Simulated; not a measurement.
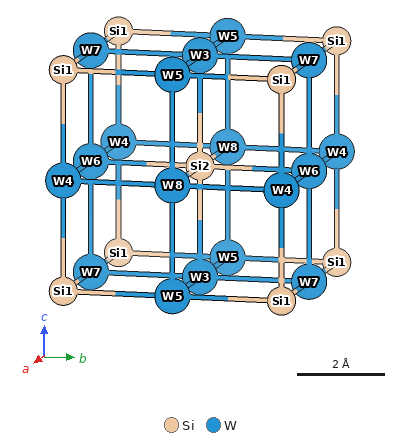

Fig. 1: The structure (ball-and-stick view of the cell of the calculation, set on other vectors, seen slightly off an axis; atoms are numbered from 1 in the order of the input). An atom can appear more than once, as a periodic image.

**Run report: W3Si, single-point calculation**

The run: single-point calculation of W3Si (Im-3m, 8 atoms in the cell). Method and program: DFT PBE, scalar-relativistic, plane waves, PAW, no spin polarisation.

The structure derives from a Materials Project entry. It belongs to a series of runs on one base structure; here: the relaxed cell repeated 2 times. Figures and captions count atoms from 1; the log counts them from 0 in places.

Log:
```
Engine: dft, aarch64-unknown-linux-gnu
Pseudopotentials: kind: paw
Pseudopotential: Si, paw, valence charge 4, recommended cutoff 420 eV (normal), Si.paw
Pseudopotential: W, paw, valence charge 14, recommended cutoff 420 eV (normal), W.paw
Functional definition: PBE
  parameter kappa = 0.804
  parameter beta = 0.06672455060314922
  exchange = pbe_x(kappa = kappa, mu = beta*pi^2/3)
  correlation = pbe_c(beta = beta)
Crystal: 8 atoms, lattice volume = 141.220 Å³
Basis set: ecut = 420 eV, 2777 PW (Γ), exchange–correlation on 72×72×72 points (8 copies of the dense FFT grid, shifted against one another)
Bands: 56, of which v1, the nominal top of the filled ones, is band 46 counted from 1 (45 counted from 0)
Symmetry: 96 space group operations
Space group: Im-3m (ITA 229), of the structure as read, at distance tolerance 5.2e-5 Å
k-points: 56 of 1000
Non-local potential: Si, projectors of the file, l = 0: 2, l = 1: 2, l = 2: 2
Non-local potential: W, projectors of the file, l = 0: 3, l = 1: 2, l = 2: 2, l = 3: 1
PAW form: soft (Blöchl's): semilocal exchange-correlation on the pseudo side does not see the compensation charge
PAW one-centre angular grid: Si, 110 points (default); XC on 64 Gauss nodes
PAW one-centre angular grid: W, 590 points (default); XC on 64 Gauss nodes
Initial density: superposition of atomic densities (neutral atoms: chi_scale 0, normalization atom), corrected by the library's trained network
Initial wavefunctions: pseudopotential atomic-orbital guess
Functional: x = pbe(κ = 0.804, μ = 0.2195149727645171), c = pbe(β = 0.06672455060314922)
SCF iter   1: F=—  HF=-63569.839977 eV  |F-HF|=—  |Δ(HF+E_count)|=         —  Δρ=5.45e-3  dr2=4.48e-2  ethr=1.77e-3  ⟨swp⟩=5.4  Hψ=11887  notcnv=0
preconditioner: auto → Kerker (q_TF=auto, 2.540 Å⁻¹)  [metal: Δε(μ)=0.006 eV  Ē_g=4.606 eV  σ=0.150 eV  W_gap=0.02  n_scr=32 (ndim 8)  ℏωp=20.7 eV  f_vac=0.000  D(μ)=9.75/eV (n_scr^D=92)]
SCF iter   2: F=—  HF=-63569.834301 eV  |F-HF|=—  |Δ(HF+E_count)|=   5.68e-3  Δρ=3.09e-3  dr2=1.46e-2  ethr=4.87e-5  ⟨swp⟩=1.1  Hψ=3690  notcnv=0  defer=1
SCF iter   3: F=—  HF=-63569.832474 eV  |F-HF|=—  |Δ(HF+E_count)|=   1.83e-3  Δρ=2.73e-4  dr2=6.70e-5  ethr=1.58e-5  ⟨swp⟩=2.0  Hψ=4306  notcnv=0  defer=1
SCF iter   4: F=—  HF=-63569.832234 eV  |F-HF|=—  |Δ(HF+E_count)|=   2.40e-4  Δρ=5.12e-5  dr2=3.88e-6  ethr=7.28e-8  ⟨swp⟩=2.0  Hψ=5564  notcnv=0  defer=1
iter 5 did not close the SCF: its close was put off for the readings that it lacked (scf_convergence_deferred on its scf_iter line)
SCF iter   5: F=-63569.832234 eV  HF=-63569.832234 eV  |F-HF|=1.11e-8  |Δ(HF+E_count)|=   1.05e-7  Δρ=9.96e-6  dr2=8.76e-8  ethr=4.22e-9  ⟨swp⟩=2.0  Hψ=4272  notcnv=0  defer=1
SCF iter   6: F=-63569.832234 eV  HF=-63569.832234 eV  |F-HF|=1.24e-9  |Δ(HF+E_count)|=   2.72e-8  Δρ=1.79e-6  dr2=2.80e-9  ethr=9.52e-11  ⟨swp⟩=10.2  Hψ=20671  notcnv=0
SCF 1 converged in 6 iterations: F = -63569.832234 eV  dr2 = 2.80e-9
  greatest PAW one-centre occupation: 1.000 electrons in one spin orbital (limit 2), on the W atom at site 7 (counted from 0), in its partial waves of l = 0
SCF converged after 6 iterations
Free energy (F): -63569.832234 eV
Harris-Foulkes:  -63569.832234 eV  (|F-HF|=1.24e-9)
Internal energy: -63569.722977 eV  (E = F + TS)
E sigma→0 (E₀):  -63569.777606 eV
Entropy (-TS):   -0.109257 eV (-13.657 meV/atom)
Fermi energy:    16.753311 eV
--- Per-component energies (eV) ---
  E_band       = -860.505451
  E_kinetic    = 2772.960751
  E_local      = -5351.447978  (includes V_loc(G=0)·N_el)
  E_nonlocal   = 69.478148
  E_hartree    = 1960.689243
  E_xc         = -1703.969003
  E_vxc        = -1516.071101  (∫ρ·V_xc dr)
  E_paw        = -52402.790492  (= ΣΔE_a)
  E_vpaw       = -756.802495  (= ΣTr[D̂ρ^β])
  E_aug_tail   = -0.000358  (compensation charges beyond the density's cutoff)
  E_ewald      = -8914.643288
  E_smearing   = -0.109257  (= −TS)
  E_closure    = 0.000000  (closes the sum)
  Σ components = -63569.832234   (vs F -63569.832234, Δ=0.00e0)
--- Forces (eV/Å), atoms counted from 1 ---
  atom   1  Si     0.00000000    -0.00000000     0.00000000
  atom   2  Si     0.00000000    -0.00000000     0.00000000
  atom   3  W     -0.00000000     0.00000000    -0.00000000
  atom   4  W     -0.00000000     0.00000000     0.00000000
  atom   5  W     -0.00000000     0.00000000     0.00000000
  atom   6  W     -0.00000000     0.00000000    -0.00000000
  atom   7  W     -0.00000000    -0.00000000    -0.00000000
  atom   8  W     -0.00000000     0.00000000    -0.00000000
  max |Σ_I F_I| component: 2.72e-28 eV/Å
--- Stress (GPa, compression-positive) ---
        0.155443      -0.000000       0.000000
       -0.000000       0.155443       0.000000
        0.000000      -0.000000       0.155443
  P = ⅓ Tr σ = 0.1554 GPa (1.554 kbar)
--- Band table (eV; the first three rows and the last of 56) ---
  k-point 0: bands = ["-57.1669", "-57.1102", "-57.1102", "-57.0017", "-57.0017", "-56.9496", "-22.0170", "-22.0170", "-22.0170", "-21.9773", "-21.9773", "-21.9773", "-21.4348", "-21.4348", "-21.4348", "-21.3975", "-21.3975", "-21.3975", "-20.6285", "-20.6285", "-20.6285", "-20.6230", "-20.6230", "-20.6230", "6.3840", "7.8921", "12.1038", "12.1038", "12.1038", "12.1103", "12.1103", "12.1915", "12.9640", "12.9640", "13.4064", "13.7401", "13.7401", "13.7401", "14.0139", "14.0139", "14.0139", "16.4166", "16.4166", "16.4166", "16.7645", "16.7645", "17.1790", "17.1790", "17.8907", "17.8907", "17.8907", "18.6883", "18.6883", "18.6883", "20.3072", "20.3072"]
  k-point 1: bands = ["-57.1651", "-57.1112", "-57.1076", "-57.0044", "-57.0009", "-56.9514", "-22.0154", "-22.0154", "-21.9874", "-21.9775", "-21.9775", "-21.9466", "-21.4357", "-21.4344", "-21.4344", "-21.3989", "-21.3989", "-21.3965", "-20.6642", "-20.6582", "-20.6286", "-20.6286", "-20.6234", "-20.6234", "6.4488", "7.9195", "11.9804", "12.1360", "12.1376", "12.1376", "12.2042", "12.2248", "12.9692", "13.0503", "13.4532", "13.5981", "13.5981", "13.6889", "13.8993", "14.1964", "14.1964", "15.7181", "16.4130", "16.4130", "16.7601", "17.0349", "17.1523", "17.9085", "17.9277", "17.9277", "17.9429", "18.6513", "18.6513", "18.6668", "20.1709", "20.1709"]
  k-point 2: bands = ["-57.1600", "-57.1141", "-57.1000", "-57.0122", "-56.9983", "-56.9562", "-22.0110", "-22.0110", "-21.9785", "-21.9785", "-21.9016", "-21.8571", "-21.4387", "-21.4333", "-21.4333", "-21.4029", "-21.4029", "-21.3926", "-20.7669", "-20.7589", "-20.6288", "-20.6288", "-20.6244", "-20.6244", "6.6368", "7.9806", "11.6560", "12.1830", "12.2313", "12.2345", "12.2345", "12.5111", "12.9827", "13.2882", "13.3892", "13.3892", "13.5447", "13.6425", "13.7036", "14.5289", "14.5289", "14.9754", "16.4101", "16.4101", "16.7518", "17.0791", "17.5729", "17.9607", "17.9975", "17.9975", "18.4427", "18.4427", "18.6051", "18.9156", "19.8747", "19.8747"]
  k-point 55: bands = ["-57.0572", "-57.0572", "-57.0572", "-57.0572", "-57.0572", "-57.0572", "-21.4814", "-21.4814", "-21.4039", "-21.4039", "-21.4039", "-21.4039", "-21.3505", "-21.3505", "-21.3505", "-21.3505", "-21.3505", "-21.3505", "-21.3157", "-21.3157", "-21.3157", "-21.3157", "-21.3157", "-21.3157", "9.1234", "9.1234", "11.4918", "11.4918", "11.4918", "11.4918", "11.4918", "11.4918", "15.3954", "15.3954", "15.3954", "15.3954", "15.3954", "15.3954", "15.8130", "15.8130", "15.8130", "15.8130", "15.8130", "15.8130", "15.9004", "15.9004", "16.6795", "16.6795", "16.6795", "16.6795", "17.7291", "17.7291", "17.7291", "17.7291", "17.7291", "17.7291"]
```

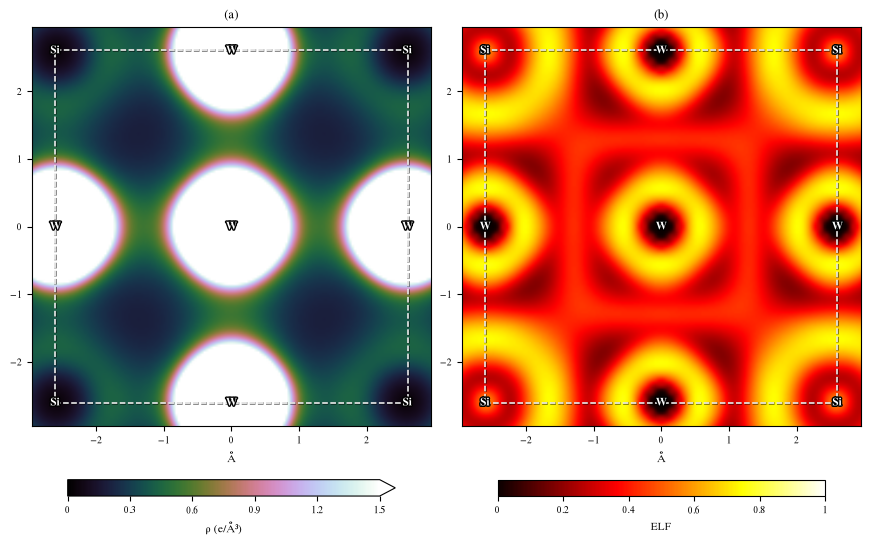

Fig. 2: (a) valence electron density; (b) ELF on the (100) plane of the conventional cell. The section cuts through Si and W sites. Si–W (2.60 Å): the density is about 0.41 e/Å³ at the midpoint; the ELF is about 0.45 at the midpoint. W–W (2.60 Å): the density is about 0.55 e/Å³ at the midpoint; the ELF is about 0.45 at the midpoint (no shared electron pair). Away from the nuclei the density in this plane falls to 0.19 e/Å³ at its lowest. The strong features right at W lie inside the PAW spheres (semicore, d or f shells) and say nothing about bonding. The plotted fields are those of the smooth pseudo-waves, so they aren't physical inside the PAW spheres.

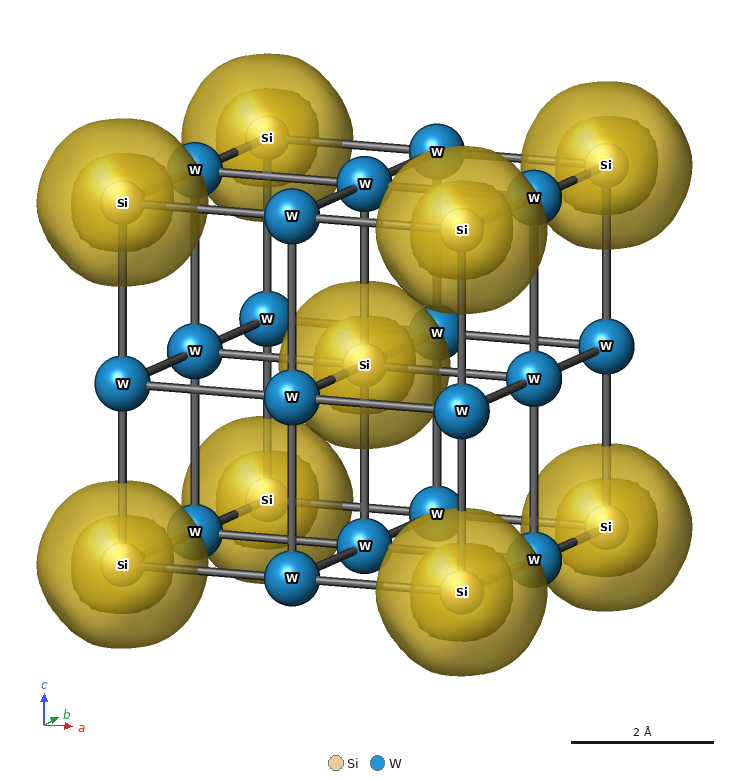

Fig. 3: Isosurface of the ELF at 0.6 (yellow), seen slightly off an axis. Only the valence region is drawn (cores and ρ < 0.01 e/Å³ removed). Sticks mark near contacts. The outline is the cell set on symmetry axes. Along the contacts the grid gives the following. Si–W (2.60 Å): the ELF is about 0.45 at the midpoint. W–W (2.60 Å): the ELF is about 0.45 at the midpoint; no localised pair between them.

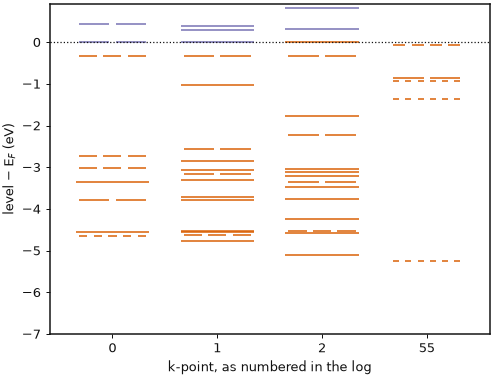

Fig. 4: Kohn–Sham levels near the Fermi level (dotted) at the few k-points that the log prints; levels within 0.02 eV of each other stand side by side. The system is metallic on the full mesh.

The run was set up as follows.

Input file:
```yaml
crystal:
  lattice:
    - [0.0, -5.2075323816, 0.0]
    - [-5.2075323816, 0.0, 0.0]
    - [0.0, 0.0, -5.2075323816]
  atoms:
    - { symbol: Si, position: [0.0, 0.0, 0.0] }
    - { symbol: Si, position: [0.5, 0.5, 0.5] }
    - { symbol: W, position: [0.5, 0.5, 0.0] }
    - { symbol: W, position: [1.0, 1.0, 0.5] }
    - { symbol: W, position: [0.5, 0.0, 0.0] }
    - { symbol: W, position: [0.0, 0.5, 0.5] }
    - { symbol: W, position: [0.0, 0.5, 0.0] }
    - { symbol: W, position: [0.5, 0.0, 0.5] }
basis:
  ecutwfc: 420
kpoints:
  mp_grid: { grid: [10, 10, 10] }
hamiltonian:
  xc: pbe
scf:
  occupations: { method: gaussian, width: 0.15 }
output:
  forces: true
  stress: true
  eigenvalues: true
  write_density: true
  write_potential: true
  elf: true
  volumetric_format: npy
```

Launched with:
```bash
dft run input.yaml --threads 2 --pin off --max-ram 5120MiB --backend cpu --events-out ev --progress --plain --runs-dir out
```

Results in brief:

- outcome: converged
- space group (tolerance 0.01 Å): Im-3m (229)
- electrons treated: 92
- free energy: −63569.8322 eV
- Fermi energy: 16.753 eV
- gap on the k-point mesh: none (metallic)
- pressure: 0.16 GPa
- largest force (length of the vector): under 0.001 eV/Å
- hardware: 2 threads of Arm Neoverse V2, 24 GiB of memory available, shared host
- wall time: 13 s (CPU time 25 s)
- peak memory: 0.6 GiB

Notes:

Spin–orbit coupling is left out, which matters for W.
